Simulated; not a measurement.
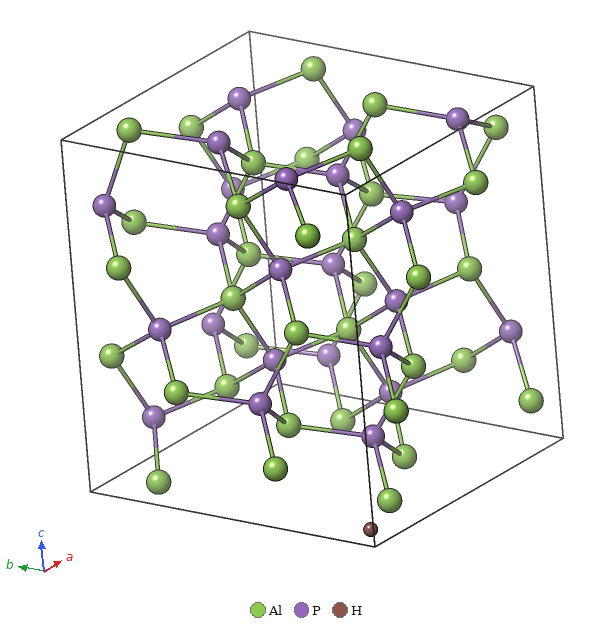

Ball-and-stick drawing of the structure, looking from a general direction. One simulation cell is framed, with atoms on its boundary repeated.

In words:

The formula is Al₂₄P₂₄H. It belongs to space group R3 (No. 146) and has a rhombohedral (trigonal R) lattice. Cell content 24 Al, 24 P, 1 H; Z = 1. By contacts within bonding range, the coordination numbers are Al 4 to 5 (mean 4.1), P 4 and H 3.

Provenance: a structure listed in the Materials Project, repeated into a supercell with a point defect put in. The atoms were relaxed in a fixed cell with DFT PBE, scalar-relativistic, plane waves, PAW.

A run of the PBE relaxation behind this (49 atoms in its input) took 85 s of wall time on 4 threads of Arm Neoverse V1, with a peak memory of 1.7 GiB. The host was shared with other jobs. The program was a development build.
